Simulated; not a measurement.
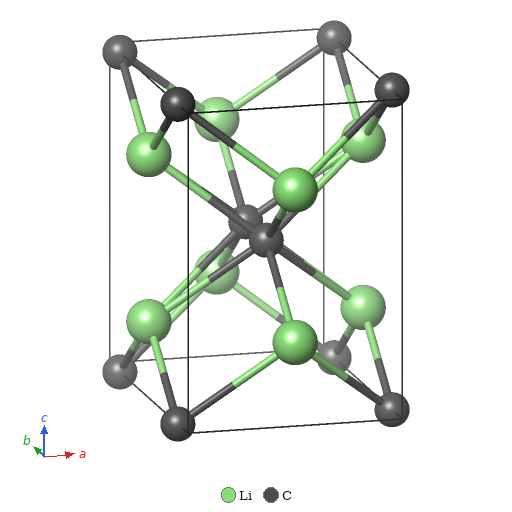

System: LiC, space group Immm (No. 71). The picture shows the conventional cell.

Structure:
```yaml
crystal:
  lattice:
    - [-1.78652, 2.40256, 2.65244]
    - [1.78652, -2.40256, 2.65244]
    - [1.78652, 2.40256, -2.65244]
  atoms:
    - { symbol: Li, position: [0.73857, 0.23857, 0.50000] }
    - { symbol: Li, position: [0.26143, 0.76143, 0.50000] }
    - { symbol: C, position: [0.13079, 0.00000, 0.13079] }
    - { symbol: C, position: [0.86921, 0.00000, 0.86921] }
```

Calculation: static Raman activity and infrared intensity of zone-centre phonons of an insulator with atoms at rest in the given cell, summed over the level, zero field, imaginary frequencies are negative; plane waves with PAW datasets. Level: PBEsol, no spin polarisation.

```json
{"setting": "wave cutoff", "value": "420 eV"}
{"setting": "k mesh", "value": "8×8×8"}
{"setting": "occupations", "value": "fixed"}
{"setting": "pressure", "value": "0 GPa"}
```

Predict the infrared and Raman spectrum of the zone-centre phonons.

The strongest infrared line is at 372.4 cm⁻¹, followed by 373.6 (97 % of it) and 430.7 (86 % of it). The strongest Raman line is at 1886.1 cm⁻¹, and no other reaches 6 % of it. No mode is active in both spectra, the mutual exclusion of a crystal with an inversion centre.

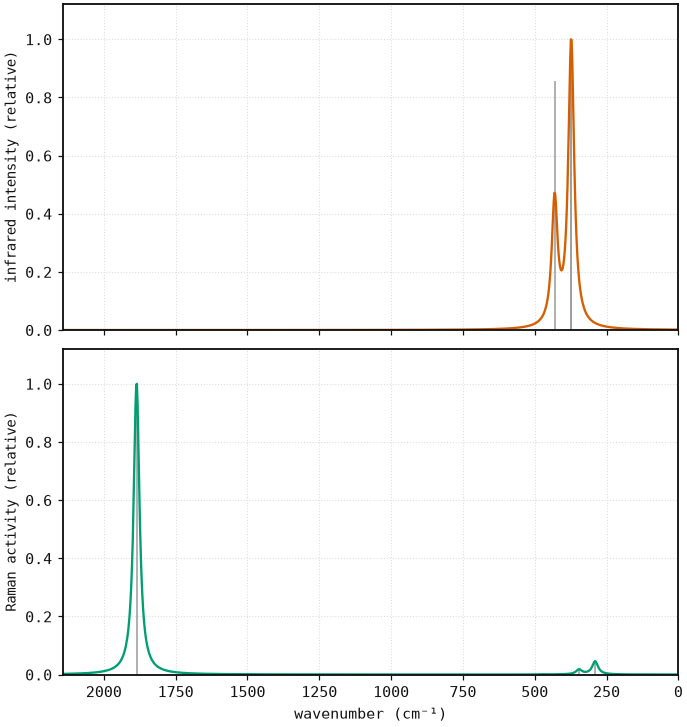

Lines are broadened by Lorentzians of 24 cm⁻¹ full width; each panel is scaled to its strongest line. These are zero-field (TO) frequencies; inactive modes don't show.

The PBEsol phonon run behind this took 23 min on one thread of Arm Neoverse V2, with a peak memory of 2.9 GiB. Command: `dft run input.yaml --threads 1 --pin off --max-ram 4096MiB --backend cpu --events-out ev --progress --plain --runs-dir out`. The host was shared with other jobs. The program was a development build.
